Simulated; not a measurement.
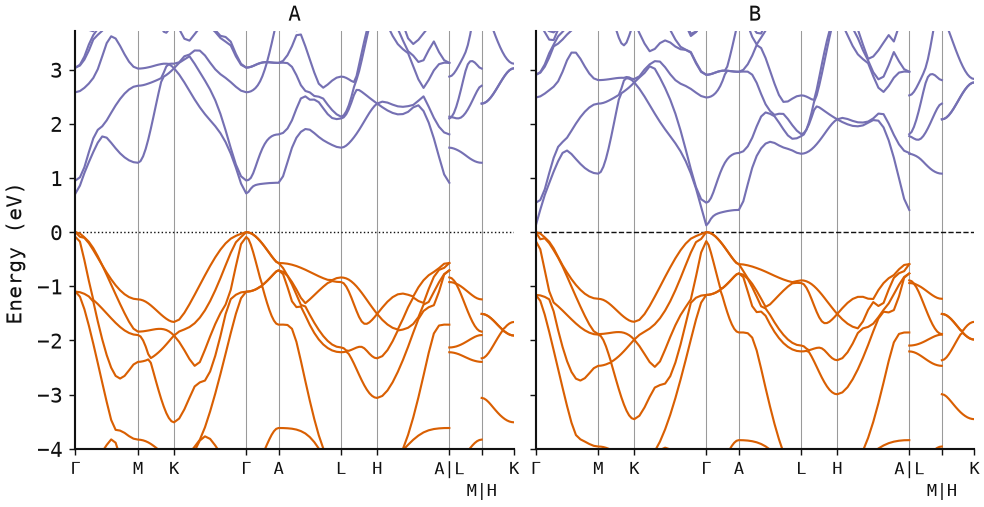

Band structures of two compounds with space group P-3m1 and 5 atoms in the cell that differ in one element, each in its own cell. Zero is the valence-band top, or the Fermi level for a metal. Computed with an electronic-structure code: DFT PBE, scalar-relativistic, plane waves, PAW, no spin polarisation.

### Which panel is which compound? They are SrCd2P2 and SrCd2As2.

A is SrCd2P2; B is SrCd2As2. Gaps along the path: SrCd2P2 0.71 eV (direct), at 24.3 Å³ per atom; SrCd2As2 0.12 eV (direct), at 26.4 Å³ per atom. Going from P to the heavier As narrows the gap by 0.59 eV.

Run times: of two timed runs behind this (PBE single point; inputs of 5 atoms), the shorter took 87 s of wall time and the longer 2.2 min, on one thread (processor not recorded). The program was a development build.
